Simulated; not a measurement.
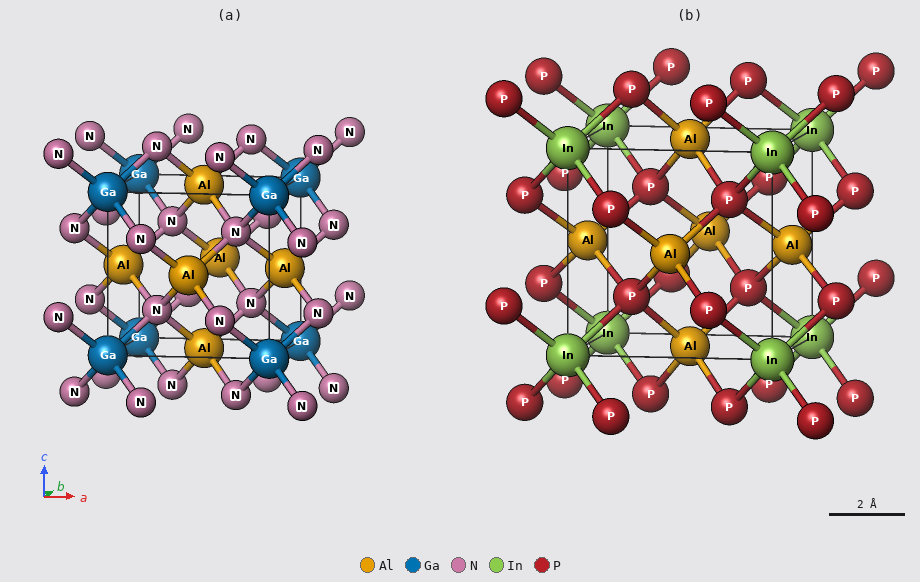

Left: solid Al3GaN4 (set up in P-43m). Right: the same structure after one change, at the same scale. Style: ball-and-stick. Shown: the cell of the calculation, slightly off an axis.

Level of theory: DFT r2SCAN, scalar-relativistic, plane waves, PAW. Settings: plane-wave cutoff 500 eV; k-point mesh 6 × 6 × 6; occupations gaussian; smearing width 0.02 eV; no spin polarisation.

Which change leads from the left to the right?

Answer. Every gallium atom is replaced by indium and every nitrogen atom is replaced by phosphorus, which gives Al3InP4. Cell and atoms are relaxed again (to zero pressure within 0.1 GPa, forces under 0.01 eV/Å).

How do the computed properties respond?

Answer. The volume per atom goes from 10.66 to 21.72 Å³. The drawn cell changes as follows: a = b = c 4.401 → 5.581 Å (+26.8 %); the volume changes by +103.8 %. The space group stays P-43m (No. 215).

Of two of the runs behind this (r2SCAN cell relaxation; inputs of 8 atoms), the shorter took 28 s of wall time and the longer 42 s, on 2 threads of Arm Neoverse V1 or Intel Xeon Platinum 8259CL (Skylake/Cascade Lake). The hosts were shared, so the times are rough. The program was a development build.
